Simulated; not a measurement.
TiTe$_{16}$W$_{7}$: several calculations on one system

### Relaxation

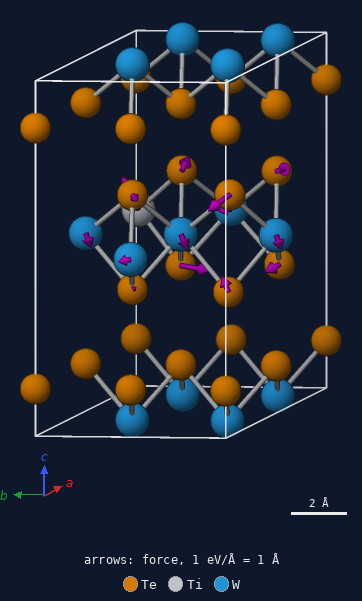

Starting geometry of a defect cell of composition TiTe16W7 with the computed forces as purple arrows. The picture is a ball-and-stick view of the cell of the calculation (origin shifted), seen from a free direction.

Case: Ti on a W site (c), charge +0, atoms relaxed at the host's cell.

Theory: DFT PBE+D3(BJ), scalar-relativistic, plane waves, PAW. Settings: plane-wave cutoff 420 eV; k-point mesh 3 × 3 × 2; occupations gaussian; smearing width 0.01 eV; mesh shifted by (0, 0, 0.5); collinear spin; atoms relaxed in a fixed cell; force threshold 0.025 eV/Å; at most 45 steps.

**What follows when this structure is relaxed?**

It isn't relaxed: the largest force vector, on the Ti atom, is 1.46 eV/Å. The final displacements follow the starting forces only in part (cosine between the two patterns 0.43). The atom that moves furthest is a W atom (0.21 Å along [1 −1 0]). By element the largest moves are W 0.21 Å, Te 0.17 Å, Ti 0.11 Å. The cell stays as it was. Near-neighbour distances that change, for instance: W–W 3.500 → 3.149 Å, Te–Te 3.651 → 3.320 Å, Te–Ti 2.589 → 2.759 Å, Te–W 2.820 → 2.709 Å. Bond angles that change, for instance: Te–W–Te 84.2° → 73.5°, Te–W–Te 136.3° → 145.7°, W–Te–W 80.5° → 71.1°. After 10 accepted moves (12 points after the start) the energy has fallen by 0.409 eV per cell of the calculation. Largest force component: 1.2 eV/Å at the start, 0.0032 eV/Å at the end. The line search rejected the trial steps at points 4, 9 of the run, counted from 0. The program noted that the starting moments weren't kept. The run took 30 min on 4 threads of AMD EPYC 7R43 64-Core Processor (Zen 3), with other jobs on the host, peak memory 3.6 GiB.

Limits of the set-up: the periodic images lie only 7.0 Å apart, so the values are limited by the cell's size.

### Relaxation

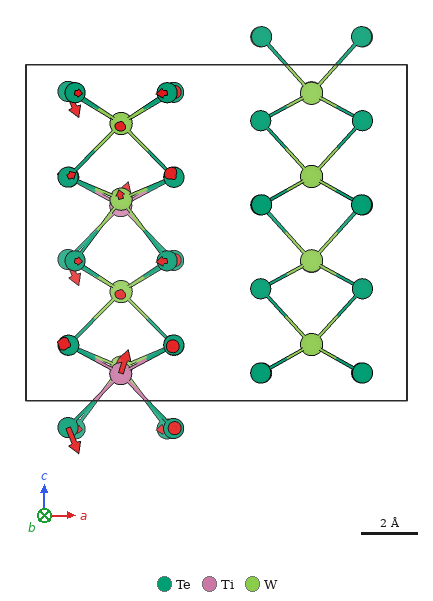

This is a relaxation of a defect cell of composition TiTe$_{16}$W$_{7}$ (cell charge +1). The starting structure is drawn; red arrows show the displacements, 30 times their true length.

The picture is a ball-and-stick view of the conventional cell (2 times the calculation's cell), seen along the b axis. Lengths and directions refer to the drawn axes.

Case: Ti on a W site (c), charge +1, atoms relaxed at the host's cell.

The calculation used DFT PBE+D3(BJ), scalar-relativistic, plane waves, PAW. Set-up: plane-wave cutoff 420 eV; k-point mesh 3 × 3 × 2; occupations gaussian; smearing width 0.01 eV; mesh shifted by (0, 0, 0.5); collinear spin; atoms relaxed in a fixed cell; force threshold 0.025 eV/Å; at most 45 steps.

Q: What did the optimiser do to the structure, and how much energy did it gain?

A: The largest move is that of a Te atom, 0.035 Å along [1 −1 −3]. Largest moves by element: Te 0.035 Å, Ti 0.031 Å, W 0.017 Å. The cell doesn't change. Some distances before and after: Te–Ti 2.718 → 2.760 Å, Te–Ti 2.798 → 2.761 Å, Te–W 2.740 → 2.709 Å, W–W 3.149 → 3.124 Å. The energy falls by 29.9 meV per cell of the calculation in 1 accepted move (2 points after the start). The largest force component goes from 0.37 to 0.021 eV/Å. The line search rejected the trial step at point 1 of the run, counted from 0. Cost: 6.7 min on 4 threads of AMD EPYC 7R43 64-Core Processor (Zen 3), on a shared host, peak memory 3.6 GiB.

Limits of the set-up: the periodic images lie only 7.0 Å apart, so the values are limited by the cell's size; the cell is charged, on a uniform background, and energies carry no finite-size correction.

### Defect

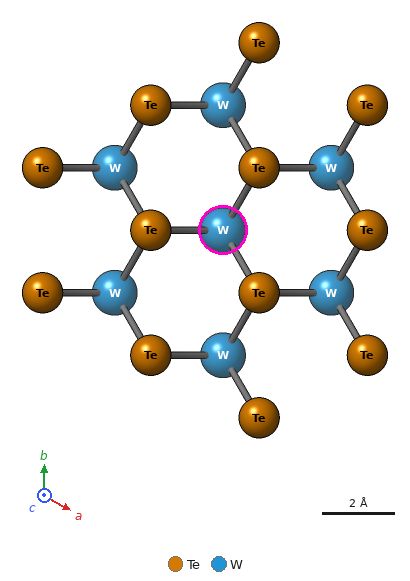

Perfect Te2W. The picture is a ball-and-stick view of the atoms within 5.8 Å of one point, in a slice 4.2 Å thick across the line of sight, seen along the c axis.

Computed with DFT PBE+D3(BJ), scalar-relativistic, plane waves, PAW. Settings: plane-wave cutoff 420 eV; k-point mesh 3 × 3 × 2; occupations gaussian; smearing width 0.01 eV; mesh shifted by (0, 0, 0.5); collinear spin. The cell is small and the k-mesh coarse, so the numbers are rough. A uniform background neutralises the charged cell. The axes drawn are those of the host's conventional cell.

A tungsten atom is replaced by titanium at the ringed place, in charge state +1. The supercell has 24 sites, and the atoms are relaxed at the host's cell.

Question: How do the neighbours respond?

Answer: In the host the W atom has 6 Te at 2.72 Å; the Ti atom ends with 6 Te at 2.76 Å. Of the host's atoms, a tungsten atom moves furthest from its site, by 0.22 Å.

The relaxed defect, seen from the same direction:

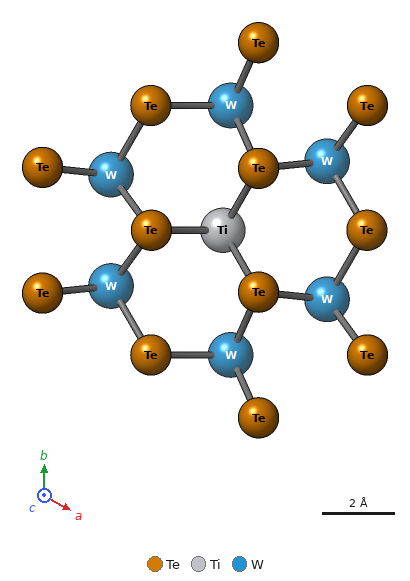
